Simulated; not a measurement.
Single-point calculation, with input and output: Ta2N

- system: Ta2N (P-3m1, 3 atoms in the cell)
- method: DFT LDA, scalar-relativistic, plane waves, PAW, PAW set soft_1, no spin polarisation

The structure derives from a Materials Project entry. Figures and captions count atoms from 1; the log counts them from 0 in places.

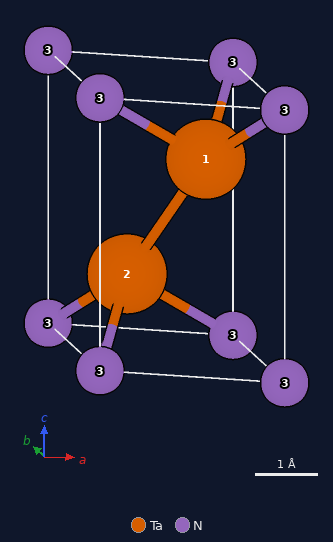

Figure 1. The structure (ball-and-stick view of the cell of the calculation, seen slightly off an axis; atoms are numbered from 1 in the order of the input). An atom can appear more than once, as a periodic image. Near neighbours in the periodic cell (some may lie outside the picture): Ta has 3 N at 2.13 Å and 12 Ta at 2.88 to 3.09 Å; N has 6 Ta at 2.13 Å.

Summary:

| quantity | value |
| --- | --- |
| outcome | converged |
| space group (tolerance 0.01 Å) | P-3m1 (164) |
| electrons treated | 31 |
| free energy | −19743.4349 eV |
| Fermi energy | 20.719 eV |
| gap on the k-point mesh | none (metallic) |
| pressure | 9.48 GPa |
| largest force (length of the vector) | 0.220 eV/Å |
| hardware | 2 threads of Arm Neoverse N1, 98 GiB of memory available, shared host |
| wall time | 19 s (CPU time 36 s) |
| peak memory | 0.51 GiB |

Remarks:

The program warns: the PAW datasets were made with another functional. Spin–orbit coupling is left out, which matters for Ta. The cell holds an odd number of electrons but the run has no spin polarisation.

Input:
```yaml
crystal:
  lattice:
    - [3.0889394892, 0.0, 0.0]
    - [-1.5444697446, 2.6751000684, 0.0]
    - [0.0, 0.0, 4.578117217]
  atoms:
    - { symbol: Ta, position: [0.6666666667, 0.3333333333, 0.7466885012] }
    - { symbol: Ta, position: [0.3333333333, 0.6666666667, 0.2533114988] }
    - { symbol: "N", position: [0.0, 0.0, 0.0] }
basis:
  ecutwfc: 520.0
kpoints:
  mp_grid: { grid: [18, 18, 10] }
hamiltonian:
  xc: lda
  pseudopotentials: { kind: paw, paw: { folder: soft_1 } }
scf:
  occupations: { method: gaussian, width: 0.15 }
output:
  forces: true
  stress: true
  eigenvalues: true
  write_density: true
  write_potential: true
  elf: true
  volumetric_format: npy
```

Command:
```bash
dft run input.yaml --threads 2 --pin off --max-ram 4096MiB --backend cpu --events-out ev --progress --plain --runs-dir out
```

The program's output:
```
Warning: [file] the record states the generating functional pbe (its physics header spells it `PBE`), which answers neither for hamiltonian.xc's functional nor for the lda family's — results may be inconsistent (PPs are generated against a specific XC)
Warning: [file] the record states the generating functional pbe (its physics header spells it `PBE`), which answers neither for hamiltonian.xc's functional nor for the lda family's — results may be inconsistent (PPs are generated against a specific XC)
Engine: dft, aarch64-unknown-linux-gnu
Pseudopotentials: kind: paw
Pseudopotential: Ta, paw, valence charge 13, recommended cutoff 420 eV (normal), [file]
Pseudopotential: N, paw, valence charge 5, recommended cutoff 420 eV (normal), [file]
Functional definition: SPW92
  exchange = slater_x
  correlation = pw_c
Crystal: 3 atoms, lattice volume = 37.830 Å³
Basis set: ecut = 520 eV, 1025 PW (Γ)
Bands: 20, of which v1, the nominal top of the filled ones, is band 16 counted from 1 (15 counted from 0)
Symmetry: 12 space group operations
Space group: P-3m1 (ITA 164), of the structure as read, at distance tolerance 3.4e-5 Å
k-points: 330 of 3240
Non-local potential: Ta, projectors of the file, l = 0: 3, l = 1: 2, l = 2: 2, l = 3: 1
Non-local potential: N, projectors of the file, l = 0: 2, l = 1: 2, l = 2: 1
PAW form: soft (Blöchl's): semilocal exchange-correlation on the pseudo side does not see the compensation charge
PAW frozen core: Ta, regenerated for the run's functional, and the local potential with it (the file was generated under x = pbe(κ = 0.804, μ = 0.2195149727645171), c = pbe(β = 0.06672455060314922))
PAW frozen core: N, regenerated for the run's functional, and the local potential with it (the file was generated under x = pbe(κ = 0.804, μ = 0.2195149727645171), c = pbe(β = 0.06672455060314922))
PAW one-centre angular grid: Ta, 590 points (default); XC on 64 Gauss nodes
PAW one-centre angular grid: N, 110 points (default); XC on 64 Gauss nodes
Initial density: superposition of atomic densities (chi_scale 0.1, normalization cell, long waves kept (reshape's long-wave potential 0.03 eV rms))
Initial wavefunctions: pseudopotential atomic-orbital guess
Functional: x = slater, c = lda
SCF iter   1: F=—  HF=-19744.105954 eV  |F-HF|=—  |Δ(HF+E_count)|=         —  Δρ=5.31e-2  dr2=2.59e0  ethr=3.10e-3  ⟨swp⟩=4.9  Hψ=25886  notcnv=0
preconditioner: auto → none  [metal: Δε(μ)=0.013 eV  Ē_g=8.658 eV  σ=0.150 eV  W_gap=0.05  n_scr=8 (ndim 8)  ℏωp=23.4 eV  f_vac=0.000  D(μ)=0.96/eV (n_scr^D=2)  sad-step TF]
SCF iter   2: F=—  HF=-19743.782666 eV  |F-HF|=—  |Δ(HF+E_count)|=   3.23e-1  Δρ=3.76e-2  dr2=1.39e0  ethr=3.10e-3  ⟨swp⟩=2.0  Hψ=10552  notcnv=0  defer=77
SCF iter   3: F=—  HF=-19743.449555 eV  |F-HF|=—  |Δ(HF+E_count)|=   3.33e-1  Δρ=1.12e-2  dr2=6.50e-2  ethr=3.10e-3  ⟨swp⟩=2.6  Hψ=11038  notcnv=0  defer=77
SCF iter   4: F=—  HF=-19743.434963 eV  |F-HF|=—  |Δ(HF+E_count)|=   1.46e-2  Δρ=1.32e-3  dr2=2.79e-4  ethr=2.10e-4  ⟨swp⟩=1.6  Hψ=9996  notcnv=0  defer=72
SCF iter   5: F=—  HF=-19743.434888 eV  |F-HF|=—  |Δ(HF+E_count)|=   7.48e-5  Δρ=1.68e-4  dr2=1.99e-5  ethr=8.99e-7  ⟨swp⟩=2.1  Hψ=8723  notcnv=0  defer=72
SCF iter   6: F=—  HF=-19743.434885 eV  |F-HF|=—  |Δ(HF+E_count)|=   3.68e-6  Δρ=4.69e-5  dr2=1.36e-6  ethr=6.42e-8  ⟨swp⟩=2.0  Hψ=10581  notcnv=0  defer=72
SCF iter   7: F=-19743.434884 eV  HF=-19743.434884 eV  |F-HF|=2.13e-8  |Δ(HF+E_count)|=   3.95e-7  Δρ=8.38e-6  dr2=2.98e-8  ethr=3.23e-10  ⟨swp⟩=11.2  Hψ=47911  notcnv=0
SCF 1 converged in 7 iterations: F = -19743.434884 eV  dr2 = 2.98e-8
  greatest PAW one-centre occupation: 0.999 electrons in one spin orbital (limit 2), on the Ta atom at site 1 (counted from 0), in its partial waves of l = 0
SCF converged after 7 iterations
Free energy (F): -19743.434884 eV
Harris-Foulkes:  -19743.434884 eV  (|F-HF|=2.13e-8)
Internal energy: -19743.423452 eV  (E = F + TS)
E sigma→0 (E₀):  -19743.429168 eV
Entropy (-TS):   -0.011432 eV (-3.811 meV/atom)
Fermi energy:    20.719015 eV
--- Per-component energies (eV) ---
  E_band       = -143.101654
  E_kinetic    = 923.927215
  E_local      = -1154.392789  (includes V_loc(G=0)·N_el)
  E_nonlocal   = 24.966964
  E_hartree    = 423.511928
  E_xc         = -699.420422
  E_vxc        = -547.590828  (∫ρ·V_xc dr)
  E_paw        = -16234.968797  (= ΣΔE_a)
  E_vpaw       = -237.037566  (= ΣTr[D̂ρ^β])
  E_aug_tail   = 0.000032  (compensation charges beyond the density's cutoff)
  E_ewald      = -3027.645621
  E_core_change = 0.598038  (= ΣΔE_core)
  E_smearing   = -0.011432  (= −TS)
  E_closure    = 0.000000  (closes the sum)
  Σ components = -19743.434884   (vs F -19743.434884, Δ=0.00e0)
--- Forces (eV/Å), atoms counted from 1 ---
  atom   1  Ta     0.00000000    -0.00000000     0.22014342
  atom   2  Ta     0.00000000     0.00000000    -0.22014342
  atom   3  N      0.00000000     0.00000000     0.00000000
  max |Σ_I F_I| component: 1.85e-17 eV/Å
--- Stress (GPa, compression-positive) ---
        4.771462      -0.000000      -0.000000
       -0.000000       4.771462       0.000000
       -0.000000      -0.000000      18.909675
  P = ⅓ Tr σ = 9.4842 GPa (94.842 kbar)
--- Band table (eV; the first three rows and the last of 330) ---
  k-point 0: bands = ["-47.5775", "-47.4426", "-14.8564", "-13.9424", "-13.9424", "-13.7330", "-13.7330", "-13.4771", "3.2344", "11.9746", "14.0743", "14.0743", "16.1410", "20.4847", "20.4847", "20.5707", "20.6564", "20.6564", "21.1393", "22.0665"]
  k-point 1: bands = ["-47.5742", "-47.4459", "-14.8261", "-13.9374", "-13.9374", "-13.7381", "-13.7381", "-13.5143", "3.2657", "11.9187", "14.0492", "14.0492", "16.2646", "20.2277", "20.2753", "20.2753", "20.8024", "20.8024", "21.5109", "22.3472"]
  k-point 2: bands = ["-47.5647", "-47.4556", "-14.7375", "-13.9229", "-13.9229", "-13.7528", "-13.7528", "-13.6208", "3.3485", "11.7768", "13.9858", "13.9858", "16.6114", "19.7535", "19.8849", "19.8849", "21.2403", "21.2403", "22.0429", "22.9157"]
  k-point 329: bands = ["-47.4636", "-47.4636", "-14.5999", "-14.5999", "-14.3967", "-14.2965", "-13.7042", "-13.7042", "4.2254", "12.8185", "12.8185", "14.1904", "18.3072", "18.8863", "18.8863", "21.3177", "21.3177", "21.4404", "25.0526", "25.0526"]
```

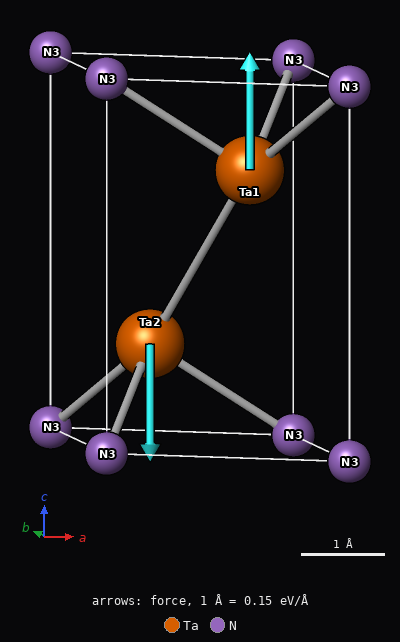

Figure 2. Forces on the atoms as teal arrows (ball-and-stick view of the cell of the calculation, seen slightly off an axis; atoms are numbered from 1 in the order of the input). The largest act on Ta1, Ta2 (0.22 eV/Å). The geometry is not a stationary point of this energy.

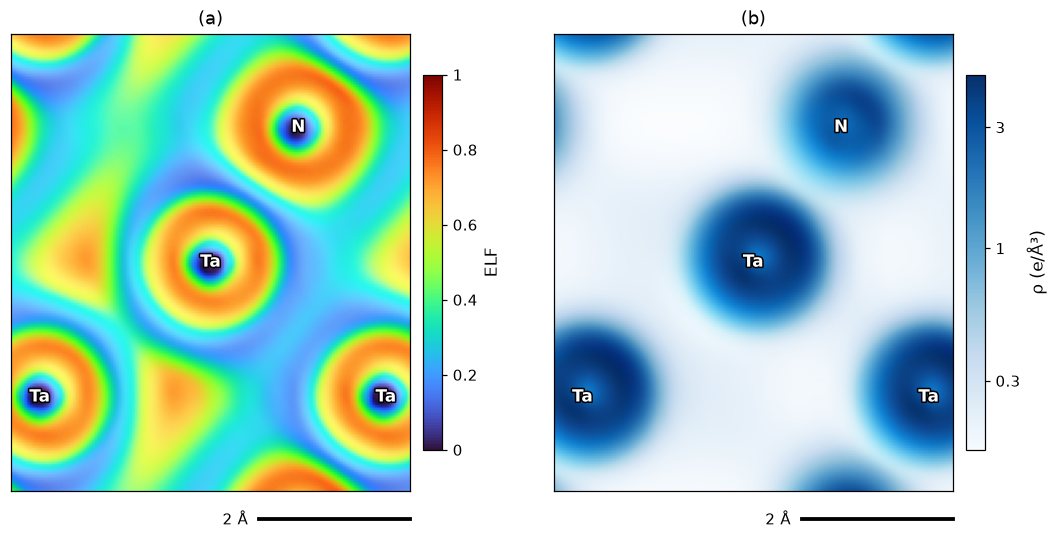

Figure 3. (a) electron localisation function; (b) valence pseudo-density on the (110) plane of the conventional cell. Ta–N (2.13 Å): ρ at the midpoint is about 0.67 e/Å³; the ELF peaks at about 0.80 in the valence shell of N, 0.6 Å from its nucleus, and drops to about 0.20 between the two atoms; no shared pair; the contact is polar. Ta–Ta (2.88 Å): the density is about 0.32 e/Å³ at the midpoint; the ELF is about 0.35 at the midpoint; no localised pair between them. Ta–Ta (2.93 Å): ρ is about 0.29 e/Å³ halfway; the ELF is about 0.25 at the midpoint (no shared electron pair). Away from the nuclei the density in this plane falls to 0.16 e/Å³ at its lowest.  The strong features right at Ta lie inside the PAW spheres (semicore, d or f shells) and say nothing about bonding. In a PAW calculation such maps are meaningful between the atoms, not at the nuclei.

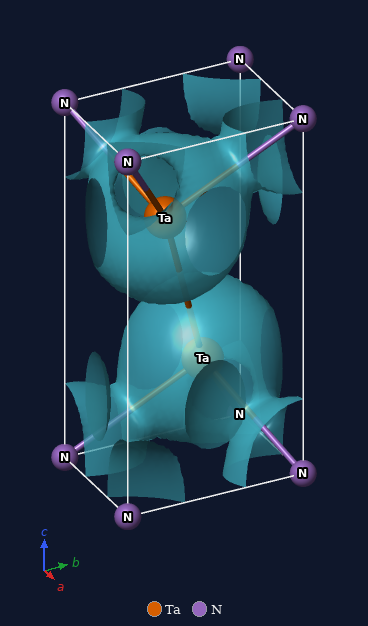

Figure 4. Isosurface of the valence charge density (pseudo) at 0.5 e/Å³ (cyan), seen slightly off an axis. Sticks mark near contacts. The outline is the cell set on symmetry axes. At this value the density is joined into sheets; it holds about 75 % of the electrons treated as valence (semicore included). It is pinched off along the Ta–Ta (2.88 Å), Ta–Ta (2.93 Å) and Ta–Ta (3.09 Å) contacts. On the grid the lowest density along these lines, outside the cores, is 0.65 e/Å³ (Ta–N, 2.13 Å), 0.32 e/Å³ (Ta–Ta, 2.88 Å), 0.29 e/Å³ (Ta–Ta, 2.93 Å) and 0.25 e/Å³ (Ta–Ta, 3.09 Å).
